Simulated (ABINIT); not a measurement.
# Al2Ru: geometry relaxation (part 1 of 2)

- system: Al2Ru (I4/mmm, 3 atoms in the cell)
- method: Kohn-Sham DFT of a periodic cell, PBEsol, PseudoDojo NC SR PBEsol v0.4.1 standard, no spin polarisation (ABINIT 10.8.3)

The structure derives from a Materials Project entry.

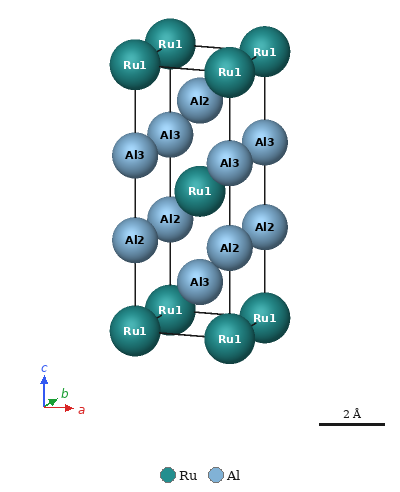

*The starting structure (spheres-only view of the cell 2 times as large as that of the calculation, set on its symmetry axes, seen slightly off an axis; atoms are numbered from 1 in the order of the input). An atom can appear more than once, as a periodic image.*

## Key numbers

```csv
quantity,value
outcome,converged
space group (tolerance 0.01 Å),I4/mmm (139)
electrons treated,22
free energy,−2877.2630 eV
Fermi energy,11.994 eV
gap on the k-point mesh,0.18 eV
pressure,0.08 GPa
final volume,41.02 Å³
largest force (length of the vector) at the end,0.011 eV/Å
final cell,"a = 4.753 Å, b = 4.753 Å, c = 4.753 Å, α = 141.66°, β = 141.66°, γ = 55.34°"
hardware,"1 thread of Arm Neoverse V2, 24 GiB of memory available, shared host"
wall time,7.4 min
peak memory,0.17 GiB
```

## The input
```
# Pseudopotentials
pp_dirpath "./"
pseudos "Ru.upf, Al.upf"

# Structure
acell 3*1.0 Angstrom
rprim
    -1.5604216200     1.5604216200     4.2218055900
     1.5604216200    -1.5604216200     4.2218055900
     1.5604216200     1.5604216200    -4.2218055900
ntypat 2
znucl 44 13
natom 3
typat 1 2 2
xcart
     0.0000000000     0.0000000000     0.0000000000
     0.0000000000     0.0000000000     2.8775641986
     0.0000000000     0.0000000000     5.5660469814 Angstrom
chkprim 0
chksymtnons 0
tolsym 1.0e-6

# Plane-wave basis
ecut 1142.878222 eV

# k points
kptopt 1
ngkpt 7 7 7
nshiftk 1
shiftk 0.0 0.0 0.0

# Exchange and correlation
ixc -116133

# Bands and occupations
nband 15
occopt 3
tsmear 0.00183747

# SCF cycle
nstep 100
tolvrs 1.0e-10

# Output
iomode 3
prtwf 0
prtden 0
prteig 0
prtebands 0
enunit 1

# Relaxation
ionmov 2
ntime 60
tolmxf 0.0005
optcell 2
dilatmx 1.08
ecutsm 0.5
```

Launch command:
```bash
abinit run.abi > log 2>&1
```

## Output
```
.Version 10.8.3 of ABINIT
 Symmetries : space group I4/m m m (#139); Bravais tI (body-center tetrag.)
================================================================================
 Values of the parameters that define the memory need of the present run
     intxc =       0    ionmov =       2      iscf =       7    lmnmax =       6
     lnmax =       6     mgfft =      60  mpssoang =       3    mqgrid =    3001
     natom =       3  nloc_mem =       1    nspden =       1   nspinor =       1
    nsppol =       1      nsym =      16    n1xccc =    2501    ntypat =       2
    occopt =       3   xclevel =       2
       mpw =        4573          nfft =      216000          nkpt =          40
================================================================================
================================================================================

--------------------------------------------------------------------------------
------------- Echo of variables that govern the present computation ------------
--------------------------------------------------------------------------------
 -outvars: echo values of preprocessed input variables --------
            acell      1.8897261259E+00  1.8897261259E+00  1.8897261259E+00 Bohr
              amu      1.01070000E+02  2.69815390E+01
          chkprim           0
      chksymtnons           0
          dilatmx      1.08000000E+00
             ecut      4.20000000E+01 Hartree
           ecutsm      5.00000000E-01 Hartree
           enunit           1
           ionmov           2
              ixc     -116133
         kptrlatt        7    0    0      0    7    0      0    0    7
          kptrlen      4.12827730E+01
            natom           3
            nband          15
            ngfft          60      60      60
             nkpt          40
            nstep         100
             nsym          16
            ntime          60
           ntypat           2
           occopt           3
          optcell           2
           prtden           0
        prtebands           0
           prteig           0
            prtwf           0
            rprim     -1.5604216200E+00  1.5604216200E+00  4.2218055900E+00
                       1.5604216200E+00 -1.5604216200E+00  4.2218055900E+00
                       1.5604216200E+00  1.5604216200E+00 -4.2218055900E+00
          spgroup         139
           tolmxf      5.00000000E-04
           tolsym      1.00000000E-06
           tolvrs      1.00000000E-10
           tsmear      1.83747000E-03 Hartree
            typat      1  2  2
           xangst      0.0000000000E+00  0.0000000000E+00  0.0000000000E+00
                       1.0725481583E-17  2.2306875074E-17  2.8775641986E+00
                      -1.8002861989E-17  8.1897057348E-17  5.5660469814E+00
            xcart      0.0000000000E+00  0.0000000000E+00  0.0000000000E+00
                       2.0268222761E-17  4.2153884615E-17  5.4378082451E+00
                      -3.4020478643E-17  1.5476300891E-16  1.0518304399E+01
             xred      0.0000000000E+00  0.0000000000E+00  0.0000000000E+00
                       3.4079781000E-01  3.4079781000E-01  1.0584433154E-17
                       6.5920219000E-01  6.5920219000E-01  2.0473375445E-17
            znucl       44.00000   13.00000

================================================================================

 chkinp: Checking input parameters for consistency.

================================================================================
== DATASET  1 ==================================================================

--- !DatasetInfo
iteration_state: {dtset: 1, }
dimensions: {natom: 3, nkpt: 40, mband: 15, nsppol: 1, nspinor: 1, nspden: 1, mpw: 4573, }
cutoff_energies: {ecut:  42.0, pawecutdg:  -1.0, }
electrons: {nelect:   2.20000000E+01, charge:   0.00000000E+00, occopt:   3.00000000E+00, tsmear:   1.83747000E-03, }
meta: {optdriver: 0, ionmov: 2, optcell: 2, iscf: 7, paral_kgb: 0, }
...

 Real(R)+Recip(G) space primitive vectors, cartesian coordinates (Bohr,Bohr^-1):
 R(1)= -2.9487695  2.9487695  7.9780563  G(1)=  0.0000000  0.1695623  0.0626719
 R(2)=  2.9487695 -2.9487695  7.9780563  G(2)=  0.1695623  0.0000000  0.0626719
 R(3)=  2.9487695  2.9487695 -7.9780563  G(3)=  0.1695623  0.1695623  0.0000000
 Unit cell volume ucvol=  2.7748451E+02 bohr^3
 Angles (23,13,12)=  1.41758456E+02  1.41758456E+02  5.51928116E+01 degrees

 getcut: wavevector=  0.0000  0.0000  0.0000  ngfft=  60  60  60
         ecut(hartree)=     48.989   => boxcut(ratio)=   2.11672

--- Pseudopotential description ------------------------------------------------
- pspini: atom type   1  psp file is ./Ru.upf
12 -116133 2 -1 1584                          pspcod,pspxc,lmax,lloc,mmax
     nproj     2     2     2

- pspini: atom type   2  psp file is ./Al.upf
12 -116133 2 -1 1876                          pspcod,pspxc,lmax,lloc,mmax
     nproj     2     2     2

   4.75509610E+02                                ecore*ucvol(ha*bohr**3)
--------------------------------------------------------------------------------

================================================================================

=== [ionmov= 2] Broyden-Fletcher-Goldfarb-Shanno method (forces)
================================================================================

--- Iteration: ( 1/60) Internal Cycle: (1/1)
--------------------------------------------------------------------------------

---SELF-CONSISTENT-FIELD CONVERGENCE--------------------------------------------

--- !BeginCycle
iteration_state: {dtset: 1, itime: 1, icycle: 1, }
solver: {iscf: 7, nstep: 100, nline: 4, wfoptalg: 0, }
tolerances: {tolvrs: 1.00E-10, }
...

     iter   Etot(hartree)      deltaE(h)  residm     vres2
 ETOT  1  -105.45985386875    -1.055E+02 1.485E-01 2.943E+03
 ETOT  2  -104.66208315257     7.978E-01 2.958E-02 2.213E+04
 ETOT  3  -105.72779273450    -1.066E+00 1.100E-02 2.128E+02
 ETOT  4  -105.73740048685    -9.608E-03 4.071E-03 6.917E-01
 ETOT  5  -105.73739784715     2.640E-06 1.393E-03 1.155E+00
 ETOT  6  -105.73744204306    -4.420E-05 1.056E-03 1.182E-01
 ETOT  7  -105.73744767616    -5.633E-06 3.754E-04 2.594E-03
 ETOT  8  -105.73744779925    -1.231E-07 4.614E-04 4.358E-07
 ETOT  9  -105.73744779927    -2.497E-11 1.513E-04 4.055E-07
 ETOT 10  -105.73744779929    -1.964E-11 1.789E-04 1.990E-09
 ETOT 11  -105.73744779929     4.192E-12 5.632E-05 9.116E-11

 At SCF step   11       vres2   =  9.12E-11 < tolvrs=  1.00E-10 =>converged.

 Cartesian components of stress tensor (hartree/bohr^3)
  sigma(1 1)=  3.11229591E-06  sigma(3 2)=  0.00000000E+00
  sigma(2 2)=  3.11229591E-06  sigma(3 1)=  0.00000000E+00
  sigma(3 3)=  3.51562269E-05  sigma(2 1)=  0.00000000E+00

--- !ResultsGS
iteration_state: {dtset: 1, itime: 1, icycle: 1, }
comment   : Summary of ground state results
lattice_vectors:
- [ -2.9487695,   2.9487695,   7.9780563, ]
- [  2.9487695,  -2.9487695,   7.9780563, ]
- [  2.9487695,   2.9487695,  -7.9780563, ]
lattice_lengths: [   9.00221,    9.00221,    9.00221, ]
lattice_angles: [141.758, 141.758,  55.193, ] # degrees, (23, 13, 12)
lattice_volume:   2.7748451E+02
convergence: {deltae:  4.192E-12, res2:  9.116E-11, residm:  5.632E-05, diffor: null, }
etotal    :  -1.05737448E+02
entropy   :   0.00000000E+00
fermie    :   4.39489565E-01
cartesian_stress_tensor: # hartree/bohr^3
- [  3.11229591E-06,   0.00000000E+00,   0.00000000E+00, ]
- [  0.00000000E+00,   3.11229591E-06,   0.00000000E+00, ]
- [  0.00000000E+00,   0.00000000E+00,   3.51562269E-05, ]
pressure_GPa:  -4.0582E-01
xred      :
- [  0.0000E+00,   0.0000E+00,   0.0000E+00, Ru]
- [  3.4080E-01,   3.4080E-01,   1.0584E-17, Al]
- [  6.5920E-01,   6.5920E-01,   2.0473E-17, Al]
cartesian_forces: # hartree/bohr
- [ -3.56694992E-31,  -3.56694992E-31,  -1.97757668E-31, ]
- [ -7.72748061E-20,  -7.72748061E-20,   8.26487137E-04, ]
- [  7.72748061E-20,   7.72748061E-20,  -8.26487137E-04, ]
force_length_stats: {min:   5.41821676E-31, max:   8.26487137E-04, mean:   5.50991424E-04, }
...

 Integrated electronic density in atomic spheres:
 ------------------------------------------------
 Atom  Sphere_radius  Integrated_density
    1        2.00000         12.94653785
    2        2.00000          0.97560320
    3        2.00000          0.97560320

---OUTPUT-----------------------------------------------------------------------

 Cartesian coordinates (xcart) [bohr]
  0.00000000000000E+00  0.00000000000000E+00  0.00000000000000E+00
  2.02682227611702E-17  4.21538846149765E-17  5.43780824507131E+00
 -3.40204786425244E-17  1.54763008905678E-16  1.05183043987817E+01
 Reduced coordinates (xred)
  0.00000000000000E+00  0.00000000000000E+00  0.00000000000000E+00
  3.40797809995794E-01  3.40797809995794E-01  1.05844331539021E-17
  6.59202190004206E-01  6.59202190004206E-01  2.04733754453749E-17
 Cartesian forces (fcart) [Ha/bohr]; max,rms= 8.26487E-04 3.89610E-04 (free atoms)
 -3.56694991517563E-31 -3.56694991517563E-31 -1.97757667629631E-31
 -7.72748061348296E-20 -7.72748061348296E-20  8.26487136651951E-04
  7.72748061351863E-20  7.72748061351863E-20 -8.26487136651951E-04
 Gradient of E wrt nuclear positions in reduced coordinates (gred)
  1.57772181044202E-30  1.57772181044202E-30  5.25900815095973E-31
 -6.59376092555704E-03 -6.59376092555704E-03  6.59376092555704E-03
  6.59376092555704E-03  6.59376092555704E-03 -6.59376092555704E-03
 Scale of Primitive Cell (acell) [bohr]
  1.88972612590778E+00  1.88972612590778E+00  1.88972612590778E+00
 Real space primitive translations (rprimd) [bohr]
 -2.94876950274535E+00  2.94876950274535E+00  7.97805632192652E+00
  2.94876950274535E+00 -2.94876950274535E+00  7.97805632192652E+00
  2.94876950274535E+00  2.94876950274535E+00 -7.97805632192652E+00
 Unitary Cell Volume (ucvol) [Bohr^3]=  2.77484508242234E+02
 Angles (23,13,12)= [degrees]
  1.41758456136231E+02  1.41758456136231E+02  5.51928115989904E+01
 Lengths [Bohr]
  9.00221449624889E+00  9.00221449624889E+00  9.00221449624889E+00
 Stress tensor in cartesian coordinates (strten) [Ha/bohr^3]
  3.11229590645341E-06  0.00000000000000E+00  0.00000000000000E+00
  0.00000000000000E+00  3.11229590644561E-06  0.00000000000000E+00
  0.00000000000000E+00  0.00000000000000E+00  3.51562269395632E-05
 Total energy (etotal) [Ha]= -1.05737447799288E+02

--- Iteration: ( 2/60) Internal Cycle: (1/1)
--------------------------------------------------------------------------------

---SELF-CONSISTENT-FIELD CONVERGENCE--------------------------------------------

--- !BeginCycle
iteration_state: {dtset: 1, itime: 2, icycle: 1, }
solver: {iscf: 7, nstep: 100, nline: 4, wfoptalg: 0, }
tolerances: {tolvrs: 1.00E-10, }
...

     iter   Etot(hartree)      deltaE(h)  residm     vres2
 ETOT  1  -105.73702096786    -1.057E+02 2.729E-01 9.823E+00
 ETOT  2  -105.73550046983     1.520E-03 4.546E+00 4.035E+01
 ETOT  3  -105.73745509854    -1.955E-03 1.525E+00 2.641E-02
 ETOT  4  -105.73745704963    -1.951E-06 3.763E+00 1.099E-04
 ETOT  5  -105.73745705740    -7.764E-09 1.209E+00 2.947E-06
 ETOT  6  -105.73745705772    -3.199E-10 1.308E+00 2.055E-07
 ETOT  7  -105.73745705772    -5.244E-12 3.439E-01 5.494E-09
 ETOT  8  -105.73745705772    -1.862E-12 3.436E-01 7.838E-11

 At SCF step    8       vres2   =  7.84E-11 < tolvrs=  1.00E-10 =>converged.

 Cartesian components of stress tensor (hartree/bohr^3)
  sigma(1 1)= -2.09100895E-06  sigma(3 2)=  0.00000000E+00
  sigma(2 2)= -2.09100895E-06  sigma(3 1)=  0.00000000E+00
  sigma(3 3)=  2.08624504E-05  sigma(2 1)=  0.00000000E+00

--- !ResultsGS
iteration_state: {dtset: 1, itime: 2, icycle: 1, }
comment   : Summary of ground state results
lattice_vectors:
- [ -2.9484942,   2.9484942,   7.9696420, ]
- [  2.9484942,  -2.9484942,   7.9696420, ]
- [  2.9484942,   2.9484942,  -7.9696420, ]
lattice_lengths: [   8.99458,    8.99458,    8.99458, ]
lattice_angles: [141.728, 141.728,  55.238, ] # degrees, (23, 13, 12)
lattice_volume:   2.7714009E+02
convergence: {deltae: -1.862E-12, res2:  7.838E-11, residm:  3.436E-01, diffor: null, }
etotal    :  -1.05737457E+02
entropy   :   0.00000000E+00
fermie    :   4.40178486E-01
cartesian_stress_tensor: # hartree/bohr^3
- [ -2.09100895E-06,   0.00000000E+00,   0.00000000E+00, ]
- [  0.00000000E+00,  -2.09100895E-06,   0.00000000E+00, ]
- [  0.00000000E+00,   0.00000000E+00,   2.08624504E-05, ]
pressure_GPa:  -1.6359E-01
xred      :
- [ -7.2876E-32,  -7.2876E-32,  -1.2096E-31, Ru]
- [  3.4085E-01,   3.4085E-01,   1.0574E-17, Al]
- [  6.5915E-01,   6.5915E-01,   2.0484E-17, Al]
cartesian_forces: # hartree/bohr
- [  6.06543297E-20,   2.45142573E-20,  -0.00000000E+00, ]
- [ -1.21914756E-19,  -4.96346111E-20,   4.19775843E-04, ]
- [  6.12604263E-20,   2.51203539E-20,  -4.19775843E-04, ]
force_length_stats: {min:   6.54209180E-20, max:   4.19775843E-04, mean:   2.79850562E-04, }
...

 Integrated electronic density in atomic spheres:
 ------------------------------------------------
 Atom  Sphere_radius  Integrated_density
    1        2.00000         12.94552189
    2        2.00000          0.97710511
    3        2.00000          0.97710511

---OUTPUT-----------------------------------------------------------------------
```
